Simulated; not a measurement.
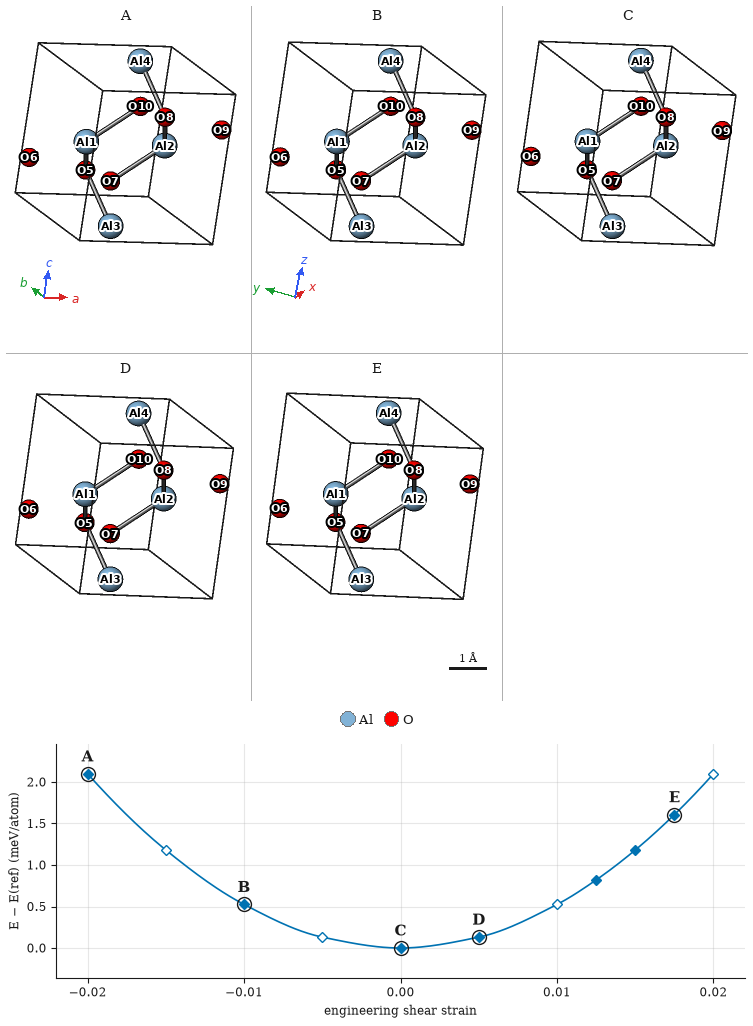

Energy scan for solid Al2O3 (C2/c), in which the cell is strained in shear in the yz plane, with the atoms kept at their fractional coordinates. x, y and z are the Cartesian axes of the input. The lettered frames are marked on the plot. Hollow markers are points alike by symmetry, not computed again. Style: ball-and-stick. Shown: the cell of the calculation, slightly off an axis.

Method: DFT r2SCAN, scalar-relativistic, plane waves, PAW. (plane-wave cutoff 500 eV; k-point mesh 6 × 6 × 6; occupations gaussian; smearing width 0.05 eV; no spin polarisation). Energies (free energies at the smearing named) are counted from the relaxed crystal.

### Read off the main features of the energy profile.

Of the computed points the lowest is at the strain 0.00, 0.00 meV/atom. The curvature at zero strain, (1/V) d²E/dε², is about 150 GPa; it is C₄₄ with clamped ions. The distortion takes the space group from C2/c to P-1. At the strain −0.02 the cell of the drawing goes α 110.2° → 110.8°, β 110.2° → 109.6°.

Run times: 7 of the runs behind this (r2SCAN single point; inputs of 10 atoms) took 20 to 27 s of wall time each (median 24 s), on 2 threads of Intel Xeon Platinum 8488C (Sapphire Rapids). The hosts were shared with other jobs. The program was a development build.
